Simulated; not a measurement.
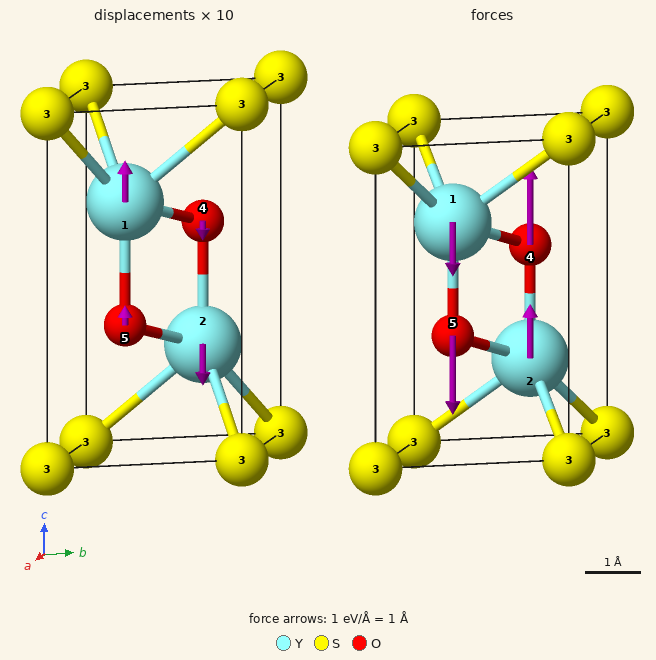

Left: a crystal of Y2SO2 (set up in P-3m1) in its unrelaxed database cell, with purple arrows for the displacements applied to it (without the part that the change of the cell carries along). Right: the displaced structure with the computed forces. Besides, the cell is strained by −9.7 % along c and −0.7 % across it (volume −10.9 %). The picture is a ball-and-stick view of the cell of the calculation, seen slightly off an axis.

The calculation used DFT PBEsol, scalar-relativistic, plane waves, PAW. Settings: plane-wave cutoff 420 eV; k-point mesh 9 × 9 × 4; occupations gaussian; smearing width 0.02 eV; no spin polarisation.

Where do the forces point?

Atoms are displaced by up to 0.08 Å (root mean square over those that move 0.06 Å) relative to the cell: O5 0.04 Å along +c, Y2 0.08 Å along −c. No relaxation follows. Near-neighbour distances before and after: O–Y 2.287 → 2.106 Å, S–Y 2.876 → 2.704 Å. The space group stays P-3m1 (No. 164). It costs 119 meV per atom. The pressure goes from −3.1 to 13.7 GPa. The principal stresses (compression positive) are 23.3 GPa along c and 8.9 GPa across it. The largest forces, 1.5 eV/Å, act on O4 and O5; on O4 it points along +c. The forces mostly point back along the displacements (cosine −0.87). The gap on the k-mesh: 2.87 eV before, 3.33 eV after.

Cost: of two timed runs behind this (PBEsol single point; inputs of 5 atoms), the shorter needed 3.9 s of wall time and the longer 5.8 s, on one thread (processor not recorded). The program was a development build.
